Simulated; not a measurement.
**Run report: Ti5Al15H, nudged elastic band (part 2 of 3)**

Ti5Al15H (defect cell, 21 atoms in the cell); DFT PBE, scalar-relativistic, plane waves, PAW, no spin polarisation; cutoff 420 eV, 4×4×4 k-mesh, Gaussian smearing of 0.1 eV. The structure derives from a Materials Project entry. It belongs to a series of runs on one base structure; here: climbing-image band for the jump of H by 0.87 A.

Geometry of the input (Å; fractional positions):
```
-5.7680  -1.9227  -4.3114
1.9227  -5.7680  4.3114
-1.9227  5.7680  4.3114
Ti 0.4064  0.8028  0.6043
Ti 0.2003  0.4002  0.8003
Ti -0.0060  -0.0015  -0.0040
Ti 0.5992  0.2003  0.4001
Ti 0.8008  0.6006  0.2008
Al 0.3966  0.3017  0.1012
Al 0.2000  0.8994  0.2992
Al 0.0038  0.5047  0.5053
Al 0.5969  0.6868  0.8969
Al 0.8042  0.1000  0.6873
Al 0.7000  0.6446  0.5450
Al 0.4998  0.2485  0.7499
Al 0.3011  0.8515  0.9517
Al 0.9005  0.0499  0.3475
Al 0.0994  0.4512  0.1508
Al 0.4997  0.7496  0.2493
Al 0.2999  0.3496  0.4499
Al 0.1004  0.9500  0.6494
Al 0.6998  0.1672  0.0676
Al 0.9007  0.5498  0.8501
H  0.7047  0.9593  0.8457
```

## What the program printed, continued
```
SCF iter   1: F=—  HF=-20584.325300 eV  |F-HF|=—  |Δ(HF+E_count)|=         —  Δρ=3.35e-3  dr2=7.28e-2  ethr=1.77e-3  ⟨swp⟩=7.2  Hψ=11464  notcnv=0
SCF iter   2: F=—  HF=-20584.322004 eV  |F-HF|=—  |Δ(HF+E_count)|=   3.30e-3  Δρ=1.82e-3  dr2=2.24e-2  ethr=6.87e-5  ⟨swp⟩=1.0  Hψ=2752  notcnv=0
SCF iter   3: F=—  HF=-20584.320055 eV  |F-HF|=—  |Δ(HF+E_count)|=   1.95e-3  Δρ=4.29e-4  dr2=8.52e-4  ethr=2.11e-5  ⟨swp⟩=2.0  Hψ=2544  notcnv=0
SCF iter   4: F=—  HF=-20584.319954 eV  |F-HF|=—  |Δ(HF+E_count)|=   1.01e-4  Δρ=1.63e-4  dr2=1.27e-4  ethr=8.04e-7  ⟨swp⟩=2.0  Hψ=2730  notcnv=0
SCF iter   5: F=—  HF=-20584.319933 eV  |F-HF|=—  |Δ(HF+E_count)|=   2.10e-5  Δρ=3.37e-5  dr2=6.65e-6  ethr=1.20e-7  ⟨swp⟩=2.7  Hψ=3408  notcnv=0
SCF iter   6: F=—  HF=-20584.319921 eV  |F-HF|=—  |Δ(HF+E_count)|=   1.27e-5  Δρ=1.26e-5  dr2=7.80e-7  ethr=6.27e-9  ⟨swp⟩=2.3  Hψ=3155  notcnv=0
SCF iter   7: F=-20584.319921 eV  HF=-20584.319921 eV  |F-HF|=5.01e-9  |Δ(HF+E_count)|=   1.17e-7  Δρ=1.36e-6  dr2=7.88e-9  ethr=9.43e-11  ⟨swp⟩=4.0  Hψ=6431  notcnv=0
SCF 7 converged in 7 iterations: F = -20584.319921 eV  dr2 = 7.88e-9
NEB iter   1: max|band force component| = 1.376e-1 eV/Å  barrier→ = 0.0467 eV  barrier← = 0.0467 eV  CI = image 3  Δτ_max = 0.0261 Å  (49 SCF iters)
NEB image 1
Initial density: handed on by an earlier stage of this run
Initial wavefunctions: those handed on with the density
iter 1 solved again at ethr=1.61e-6 eV; its pass at ethr=3.10e-3 eV (dr2=1.70e-3 eV) is discarded
SCF iter   1: F=—  HF=-20584.322611 eV  |F-HF|=—  |Δ(HF+E_count)|=         —  Δρ=6.42e-4  dr2=1.78e-3  ethr=1.61e-6  ⟨swp⟩=2.0  Hψ=9972  notcnv=0
preconditioner: auto → Kerker (q_TF=auto, 2.271 Å⁻¹)  [metal: Δε(μ)=0.009 eV  Ē_g=5.452 eV  σ=0.100 eV  W_gap=0.05  n_scr=54 (ndim 8)  ℏωp=16.9 eV  f_vac=0.000  D(μ)=8.07/eV (n_scr^D=54)]
SCF iter   2: F=—  HF=-20584.322351 eV  |F-HF|=—  |Δ(HF+E_count)|=   2.60e-4  Δρ=3.56e-4  dr2=6.42e-4  ethr=1.61e-6  ⟨swp⟩=1.0  Hψ=2368  notcnv=0
SCF iter   3: F=—  HF=-20584.322208 eV  |F-HF|=—  |Δ(HF+E_count)|=   1.43e-4  Δρ=4.11e-5  dr2=8.11e-6  ethr=6.05e-7  ⟨swp⟩=2.2  Hψ=3403  notcnv=0
SCF iter   4: F=—  HF=-20584.322214 eV  |F-HF|=—  |Δ(HF+E_count)|=   6.02e-6  Δρ=1.09e-5  dr2=4.21e-7  ethr=7.65e-9  ⟨swp⟩=2.2  Hψ=3393  notcnv=0
iter 5 did not close the SCF: its close was put off for the readings that it lacked (scf_convergence_deferred on its scf_iter line)
SCF iter   5: F=-20584.322214 eV  HF=-20584.322214 eV  |F-HF|=3.17e-9  |Δ(HF+E_count)|=   6.63e-8  Δρ=2.04e-6  dr2=1.15e-8  ethr=3.97e-10  ⟨swp⟩=2.2  Hψ=3827  notcnv=0
SCF iter   6: F=-20584.322214 eV  HF=-20584.322214 eV  |F-HF|=2.29e-10  |Δ(HF+E_count)|=   1.30e-9  Δρ=4.40e-7  dr2=5.04e-10  ethr=1.08e-11  ⟨swp⟩=1.3  Hψ=6527  notcnv=0
SCF 8 converged in 6 iterations: F = -20584.322214 eV  dr2 = 5.04e-10
NEB image 2
iter 1 solved again at ethr=3.47e-6 eV; its pass at ethr=3.10e-3 eV (dr2=3.68e-3 eV) is discarded
SCF iter   1: F=—  HF=-20584.302510 eV  |F-HF|=—  |Δ(HF+E_count)|=         —  Δρ=9.43e-4  dr2=3.86e-3  ethr=3.47e-6  ⟨swp⟩=2.0  Hψ=10082  notcnv=0
preconditioner: auto → Kerker (q_TF=auto, 2.271 Å⁻¹)  [metal: Δε(μ)=0.007 eV  Ē_g=5.451 eV  σ=0.100 eV  W_gap=0.04  n_scr=54 (ndim 8)  ℏωp=16.9 eV  f_vac=0.000  D(μ)=8.08/eV (n_scr^D=54)]
SCF iter   2: F=—  HF=-20584.301946 eV  |F-HF|=—  |Δ(HF+E_count)|=   5.64e-4  Δρ=5.20e-4  dr2=1.39e-3  ethr=3.47e-6  ⟨swp⟩=1.0  Hψ=2368  notcnv=0
SCF iter   3: F=—  HF=-20584.301632 eV  |F-HF|=—  |Δ(HF+E_count)|=   3.14e-4  Δρ=6.20e-5  dr2=1.73e-5  ethr=1.31e-6  ⟨swp⟩=2.2  Hψ=3399  notcnv=0
SCF iter   4: F=—  HF=-20584.301643 eV  |F-HF|=—  |Δ(HF+E_count)|=   1.15e-5  Δρ=1.61e-5  dr2=8.95e-7  ethr=1.63e-8  ⟨swp⟩=2.5  Hψ=3469  notcnv=0
iter 5 did not close the SCF: its close was put off for the readings that it lacked (scf_convergence_deferred on its scf_iter line)
SCF iter   5: F=-20584.301643 eV  HF=-20584.301643 eV  |F-HF|=6.65e-9  |Δ(HF+E_count)|=   1.52e-7  Δρ=2.90e-6  dr2=2.30e-8  ethr=8.44e-10  ⟨swp⟩=2.2  Hψ=3724  notcnv=0
SCF iter   6: F=-20584.301643 eV  HF=-20584.301643 eV  |F-HF|=4.62e-10  |Δ(HF+E_count)|=   2.47e-9  Δρ=6.41e-7  dr2=1.03e-9  ethr=2.17e-11  ⟨swp⟩=1.8  Hψ=6848  notcnv=0
SCF 9 converged in 6 iterations: F = -20584.301643 eV  dr2 = 1.03e-9
NEB image 3
iter 1 solved again at ethr=4.23e-6 eV; its pass at ethr=3.10e-3 eV (dr2=4.49e-3 eV) is discarded
SCF iter   1: F=—  HF=-20584.293325 eV  |F-HF|=—  |Δ(HF+E_count)|=         —  Δρ=1.04e-3  dr2=4.72e-3  ethr=4.23e-6  ⟨swp⟩=2.0  Hψ=10050  notcnv=0
preconditioner: auto → Kerker (q_TF=auto, 2.271 Å⁻¹)  [metal: Δε(μ)=0.006 eV  Ē_g=5.450 eV  σ=0.100 eV  W_gap=0.04  n_scr=54 (ndim 8)  ℏωp=16.9 eV  f_vac=0.000  D(μ)=8.08/eV (n_scr^D=54)]
SCF iter   2: F=—  HF=-20584.292633 eV  |F-HF|=—  |Δ(HF+E_count)|=   6.92e-4  Δρ=5.73e-4  dr2=1.71e-3  ethr=4.23e-6  ⟨swp⟩=1.0  Hψ=2368  notcnv=0
SCF iter   3: F=—  HF=-20584.292247 eV  |F-HF|=—  |Δ(HF+E_count)|=   3.86e-4  Δρ=6.86e-5  dr2=2.07e-5  ethr=1.61e-6  ⟨swp⟩=2.2  Hψ=3401  notcnv=0
SCF iter   4: F=—  HF=-20584.292255 eV  |F-HF|=—  |Δ(HF+E_count)|=   7.67e-6  Δρ=1.78e-5  dr2=1.09e-6  ethr=1.95e-8  ⟨swp⟩=2.5  Hψ=3573  notcnv=0
iter 5 did not close the SCF: its close was put off for the readings that it lacked (scf_convergence_deferred on its scf_iter line)
SCF iter   5: F=-20584.292255 eV  HF=-20584.292255 eV  |F-HF|=8.32e-9  |Δ(HF+E_count)|=   1.87e-7  Δρ=3.17e-6  dr2=2.76e-8  ethr=1.03e-9  ⟨swp⟩=2.2  Hψ=3693  notcnv=0
SCF iter   6: F=-20584.292255 eV  HF=-20584.292255 eV  |F-HF|=5.82e-10  |Δ(HF+E_count)|=   2.95e-9  Δρ=7.02e-7  dr2=1.23e-9  ethr=2.61e-11  ⟨swp⟩=1.8  Hψ=6925  notcnv=0
SCF 10 converged in 6 iterations: F = -20584.292255 eV  dr2 = 1.23e-9
NEB image 4
iter 1 solved again at ethr=3.47e-6 eV; its pass at ethr=3.10e-3 eV (dr2=3.68e-3 eV) is discarded
SCF iter   1: F=—  HF=-20584.302511 eV  |F-HF|=—  |Δ(HF+E_count)|=         —  Δρ=9.43e-4  dr2=3.86e-3  ethr=3.47e-6  ⟨swp⟩=2.0  Hψ=10038  notcnv=0
SCF iter   2: F=—  HF=-20584.301946 eV  |F-HF|=—  |Δ(HF+E_count)|=   5.65e-4  Δρ=5.20e-4  dr2=1.39e-3  ethr=3.47e-6  ⟨swp⟩=1.0  Hψ=2368  notcnv=0
SCF iter   3: F=—  HF=-20584.301632 eV  |F-HF|=—  |Δ(HF+E_count)|=   3.14e-4  Δρ=6.19e-5  dr2=1.73e-5  ethr=1.31e-6  ⟨swp⟩=2.2  Hψ=3399  notcnv=0
SCF iter   4: F=—  HF=-20584.301644 eV  |F-HF|=—  |Δ(HF+E_count)|=   1.17e-5  Δρ=1.60e-5  dr2=8.95e-7  ethr=1.63e-8  ⟨swp⟩=2.5  Hψ=3512  notcnv=0
iter 5 did not close the SCF: its close was put off for the readings that it lacked (scf_convergence_deferred on its scf_iter line)
SCF iter   5: F=-20584.301644 eV  HF=-20584.301644 eV  |F-HF|=6.64e-9  |Δ(HF+E_count)|=   1.52e-7  Δρ=2.90e-6  dr2=2.30e-8  ethr=8.44e-10  ⟨swp⟩=2.3  Hψ=3742  notcnv=0
SCF iter   6: F=-20584.301644 eV  HF=-20584.301644 eV  |F-HF|=4.66e-10  |Δ(HF+E_count)|=   2.50e-9  Δρ=6.39e-7  dr2=1.02e-9  ethr=2.17e-11  ⟨swp⟩=1.8  Hψ=6852  notcnv=0
SCF 11 converged in 6 iterations: F = -20584.301644 eV  dr2 = 1.02e-9
NEB image 5
iter 1 solved again at ethr=1.61e-6 eV; its pass at ethr=3.10e-3 eV (dr2=1.70e-3 eV) is discarded
SCF iter   1: F=—  HF=-20584.322612 eV  |F-HF|=—  |Δ(HF+E_count)|=         —  Δρ=6.42e-4  dr2=1.78e-3  ethr=1.61e-6  ⟨swp⟩=2.0  Hψ=10002  notcnv=0
SCF iter   2: F=—  HF=-20584.322351 eV  |F-HF|=—  |Δ(HF+E_count)|=   2.62e-4  Δρ=3.56e-4  dr2=6.42e-4  ethr=1.61e-6  ⟨swp⟩=1.0  Hψ=2368  notcnv=0
SCF iter   3: F=—  HF=-20584.322207 eV  |F-HF|=—  |Δ(HF+E_count)|=   1.44e-4  Δρ=4.12e-5  dr2=8.09e-6  ethr=6.06e-7  ⟨swp⟩=2.2  Hψ=3403  notcnv=0
SCF iter   4: F=—  HF=-20584.322214 eV  |F-HF|=—  |Δ(HF+E_count)|=   7.29e-6  Δρ=1.09e-5  dr2=4.22e-7  ethr=7.63e-9  ⟨swp⟩=2.3  Hψ=3429  notcnv=0
iter 5 did not close the SCF: its close was put off for the readings that it lacked (scf_convergence_deferred on its scf_iter line)
SCF iter   5: F=-20584.322214 eV  HF=-20584.322214 eV  |F-HF|=3.17e-9  |Δ(HF+E_count)|=   6.68e-8  Δρ=2.04e-6  dr2=1.14e-8  ethr=3.98e-10  ⟨swp⟩=2.2  Hψ=3796  notcnv=0
SCF iter   6: F=-20584.322214 eV  HF=-20584.322214 eV  |F-HF|=2.33e-10  |Δ(HF+E_count)|=   1.29e-9  Δρ=4.40e-7  dr2=5.06e-10  ethr=1.08e-11  ⟨swp⟩=1.3  Hψ=6520  notcnv=0
SCF 12 converged in 6 iterations: F = -20584.322214 eV  dr2 = 5.06e-10
NEB image 1
NSCF: frozen V_eff on 32 k-points
NEB image 2
NSCF: frozen V_eff on 32 k-points
NEB image 4
NSCF: frozen V_eff on 32 k-points
NEB image 5
NSCF: frozen V_eff on 32 k-points
NEB image 3
NSCF: frozen V_eff on 32 k-points
the band table was solved once a step of the walk had ended and its energy, with any forces and stress, was formed, with the checks that follow a solve (9815 applications of the Hamiltonian). They found nothing against the state; the energy, forces and stress were not computed again (output.eigenvalues in the input reference)
NEB iter   2: max|band force component| = 3.928e-2 eV/Å  barrier→ = 0.0421 eV  barrier← = 0.0421 eV  CI = image 3  Δτ_max = 0.0000 Å  (30 SCF iters)
```

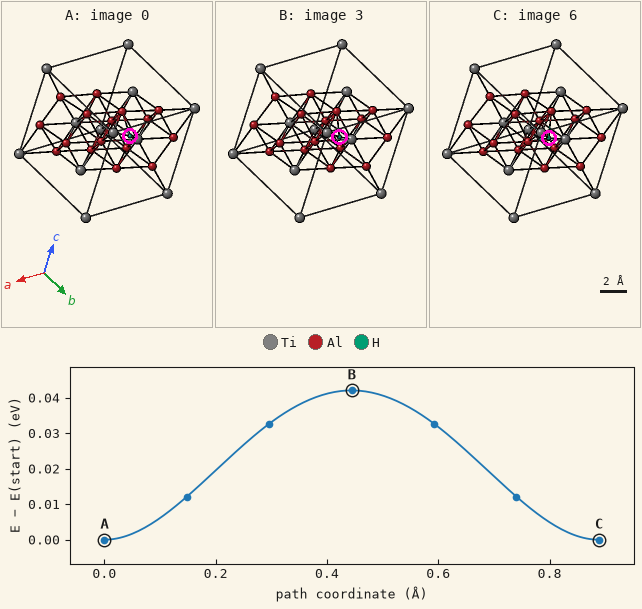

Fig. 1: Images of the last band (counted from 0; ball-and-stick, simulation cell, seen at an oblique angle), with the moving atom and its periodic copies ringed, above the energy along the path; the line is a cubic interpolation that uses the forces. The highest image is number 3, 0.042 eV above the start and 0.042 eV above the end (the climbing image); start and end have the same energy. The path is 0.89 Å long, and H21 moves most (0.87 Å). The band converged in 2 iterations.

```
SCF converged after 6 iterations
Free energy (F): -20584.292255 eV
Harris-Foulkes:  -20584.292255 eV  (|F-HF|=5.82e-10)
Internal energy: -20584.251809 eV  (E = F + TS)
E sigma→0 (E₀):  -20584.272032 eV
Entropy (-TS):   -0.040446 eV (-1.926 meV/atom)
Fermi energy:    9.675448 eV
--- Per-component energies (eV) ---
  E_band       = -764.314371
  E_kinetic    = 1733.287636
  E_local      = -6008.421658  (includes V_loc(G=0)·N_el)
  E_nonlocal   = 202.404318
  E_hartree    = 2645.345590
  E_xc         = -1099.887807
  E_vxc        = -1065.818384  (∫ρ·V_xc dr)
  E_paw        = -12254.065276  (= ΣΔE_a)
  E_vpaw       = -916.457368  (= ΣTr[D̂ρ^β])
  E_aug_tail   = -0.000541  (compensation charges beyond the density's cutoff)
  E_ewald      = -5802.914070
  E_smearing   = -0.040446  (= −TS)
  E_closure    = -0.000000  (closes the sum)
  Σ components = -20584.292255   (vs F -20584.292255, Δ=0.00e0)
--- Forces (eV/Å), atoms counted from 1 ---
  atom   1  Ti    -0.03928146    -0.01191947    -0.00000068
  atom   2  Ti     0.00217669    -0.00384337     0.00000107
  atom   3  Ti     0.03871530    -0.00085622     0.00000046
  atom   4  Ti     0.01251811     0.00149842    -0.00000122
  atom   5  Ti    -0.01281246    -0.00171541     0.00000168
  atom   6  Al     0.00442184    -0.00017002     0.00000018
  atom   7  Al    -0.00284669     0.00129212    -0.00000023
  atom   8  Al    -0.00419769    -0.00188909    -0.00000016
  atom   9  Al     0.00301647     0.00008075     0.00000054
  atom  10  Al    -0.00050103    -0.01009181     0.00000017
  atom  11  Al     0.00061089    -0.00143284    -0.03191563
  atom  12  Al     0.00555184     0.00081741     0.01128641
  atom  13  Al     0.00459589     0.00037222     0.00708910
  atom  14  Al    -0.00457638     0.00001643     0.00995550
  atom  15  Al    -0.00618381    -0.00056668     0.01071169
  atom  16  Al     0.00555155     0.00081695    -0.01128763
  atom  17  Al     0.00459507     0.00037111    -0.00708990
  atom  18  Al    -0.00618395    -0.00056621    -0.01070986
  atom  19  Al     0.00060995    -0.00143238     0.03191484
  atom  20  Al    -0.00457744     0.00001704    -0.00995550
  atom  21  H     -0.00120261     0.02919778    -0.00000091
  max |Σ_I F_I| component: 3.29e-6 eV/Å
--- Band table (eV; the first three rows and the last of 32) ---
  k-point 0: bands = ["-46.9261", "-46.9234", "-46.8425", "-46.8322", "-46.8270", "-23.3401", "-23.3135", "-23.2367", "-23.2345", "-23.1880", "-23.1808", "-23.1742", "-23.1703", "-23.1654", "-23.1572", "-23.1447", "-23.1419", "-23.0813", "-23.0738", "-23.0667", "-0.3789", "1.1703", "1.7696", "1.8000", "2.7951", "3.2903", "3.3934", "3.6155", "3.7611", "4.0354", "4.8463", "5.2573", "5.4479", "5.6811", "5.9725", "6.2950", "6.8873", "7.0687", "7.1229", "7.4366", "7.9531", "8.1999", "8.2935", "8.3763", "8.4013", "8.5091", "8.5520", "8.8349", "8.8998", "9.0411", "9.1226", "9.2133", "9.6318", "9.7844", "10.1323", "10.5307", "10.7333", "10.9608", "10.9890", "11.0682", "11.1966", "11.2778", "11.2831", "11.3662", "11.5023", "11.5732", "11.8331", "12.0224", "12.0289", "12.3497", "12.4720", "12.5242", "12.6044", "12.8384"]
  k-point 1: bands = ["-46.9261", "-46.9234", "-46.8425", "-46.8322", "-46.8270", "-23.3400", "-23.3137", "-23.2370", "-23.2342", "-23.1878", "-23.1806", "-23.1732", "-23.1724", "-23.1646", "-23.1573", "-23.1446", "-23.1419", "-23.0813", "-23.0739", "-23.0667", "0.0820", "0.6253", "1.2914", "1.5879", "2.7282", "3.3635", "3.6236", "4.2387", "4.3183", "4.3610", "4.7568", "5.2423", "5.5290", "5.5881", "5.9641", "6.1931", "6.6978", "7.0996", "7.1940", "7.2240", "7.4923", "7.6702", "8.0445", "8.3927", "8.4483", "8.5346", "8.6037", "8.6936", "9.1315", "9.1966", "9.2637", "9.3738", "9.4285", "9.7751", "9.8949", "10.3838", "10.6671", "10.9503", "11.0308", "11.0729", "11.1312", "11.2144", "11.2724", "11.4340", "11.4996", "11.5908", "12.1013", "12.1039", "12.2773", "12.3803", "12.4166", "12.6571", "12.7463", "12.7566"]
  k-point 2: bands = ["-46.9261", "-46.9234", "-46.8425", "-46.8322", "-46.8270", "-23.3401", "-23.3135", "-23.2370", "-23.2341", "-23.1879", "-23.1808", "-23.1742", "-23.1705", "-23.1654", "-23.1571", "-23.1445", "-23.1421", "-23.0813", "-23.0739", "-23.0667", "-0.3765", "1.1597", "1.7924", "1.8036", "2.5652", "3.3147", "3.5626", "3.6431", "3.8453", "4.3754", "4.5935", "5.1201", "5.4327", "5.5921", "5.9917", "6.1930", "6.7936", "7.0541", "7.1083", "7.8405", "7.9827", "8.0982", "8.2828", "8.3113", "8.4093", "8.4532", "8.5725", "8.8071", "8.9129", "9.0483", "9.0726", "9.2668", "9.6565", "9.7854", "10.1307", "10.6179", "10.7061", "10.8012", "11.0436", "11.0817", "11.2192", "11.2738", "11.3055", "11.3466", "11.4917", "11.5316", "11.8441", "12.0173", "12.0448", "12.3792", "12.4998", "12.5895", "12.6882", "12.7875"]
```

Cost: a run of the PBE path search behind this (21 atoms in its input) took 7.2 min on 4 threads of Arm Neoverse V1, with a peak memory of 3.4 GiB. Command: `dft run input.yaml --threads 4 --pin off --max-ram 8192MiB --backend cpu --events-out ev --progress --plain --runs-dir out`. The host was shared, and the program was a development build.
